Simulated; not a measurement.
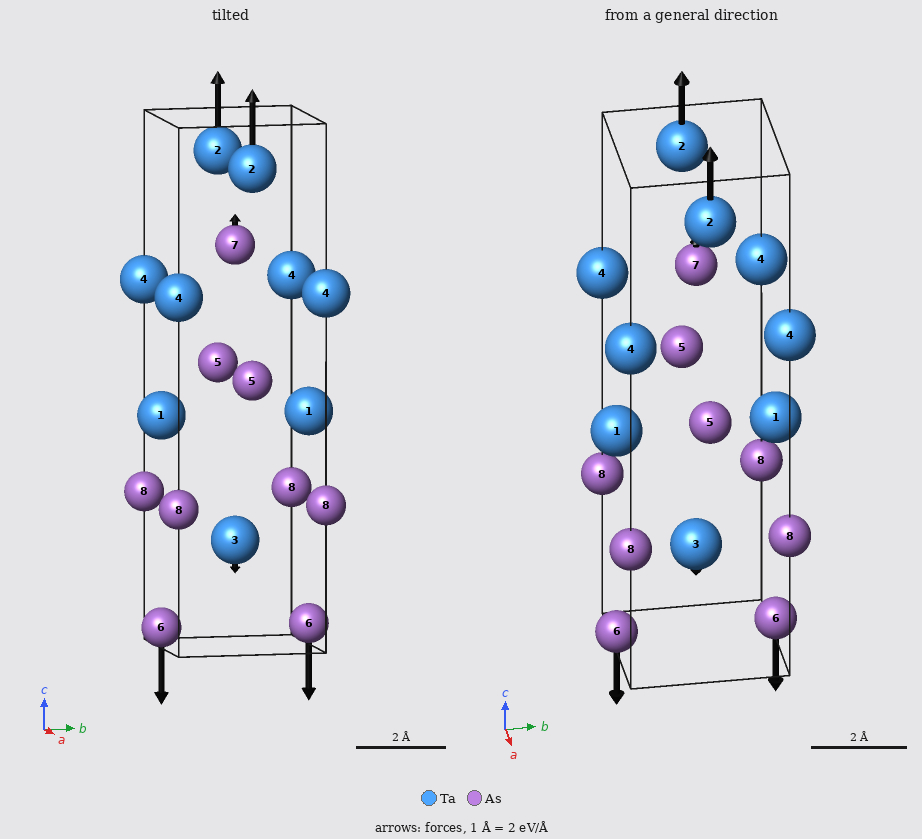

Structure drawing (spheres-only), viewed slightly off an axis and from a general direction. Lines trace the edges of the simulation cell. The arrows are the computed forces on the atoms.

System: TaAs. All computed values are from DFT PBEsol, scalar-relativistic, plane waves, PAW. Settings: 420 eV cutoff, k-points on a 14×14×4 grid, Gaussian smearing of 0.15 eV, no spin polarisation.

Q: Are the atoms in equilibrium?

A: No. The atoms still feel forces of up to about 2.7 eV/Å, far above a usual threshold of 0.01 to 0.03 eV/Å.

The structure comes from a structure listed in the Materials Project. The crystal was then opened or pressed together across a cut. It was run through an electronic-structure code as a DFT input.

The PBEsol single point behind this (8 atoms in its input) took 57 s (wall time) on 2 threads of Intel Xeon 6975P-C (Granite Rapids), with a peak memory of 1.4 GiB. The host was shared with other jobs. The program was a development build.
